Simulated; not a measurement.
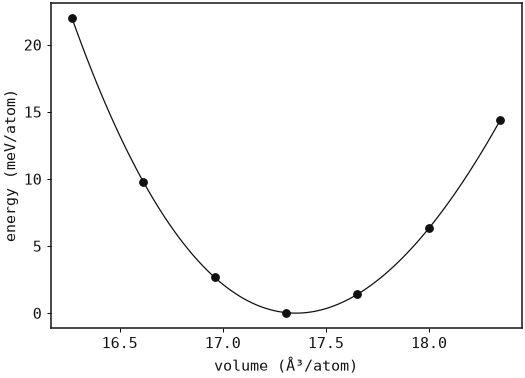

The picture above shows the energy against volume for MgAu, space group Pm-3m (No. 221).

Starting cell:
```yaml
crystal:
  lattice:
    - [3.25900, 0.00000, 0.00000]
    - [0.00000, 3.25900, 0.00000]
    - [0.00000, 0.00000, 3.25900]
  atoms:
    - { symbol: Au, position: [0.00000, 0.00000, 0.00000] }
    - { symbol: Mg, position: [0.50000, 0.50000, 0.50000] }
```

Calculation: plane-wave DFT, no spin polarisation; energies at scaled volumes of the given cell, shape and fractions fixed, counted from the fit's minimum, third-order Birch-Murnaghan fit. Level: PBEsol.

k mesh 8×8×8; occupations Fermi–Dirac; smearing width 0.05 eV; potentials built-in PAW; wave cutoff 420 eV; density cutoff 1680 eV.

From this curve and the settings, what does the calculation give for the pressure at the same points?

The pressure falls from 6.92 GPa at volume 16.27 Å³/atom to −4.41 GPa at 18.35 Å³/atom, and changes sign near 17.36 Å³/atom.

```
volume (Å³/atom)  pressure (GPa)
           16.27            6.92
           16.61            4.43
           16.96            2.22
           17.31            0.25
           17.65           -1.49
           18.00           -3.03
           18.35           -4.41
```

Keep in mind: spin-orbit coupling left out, heavy elements.

Run time: the PBEsol equation of state behind this (2 atoms in its input) took 7.9 s (wall time) on 2 threads of Arm Neoverse V1. The host was shared, and the program was a development build.
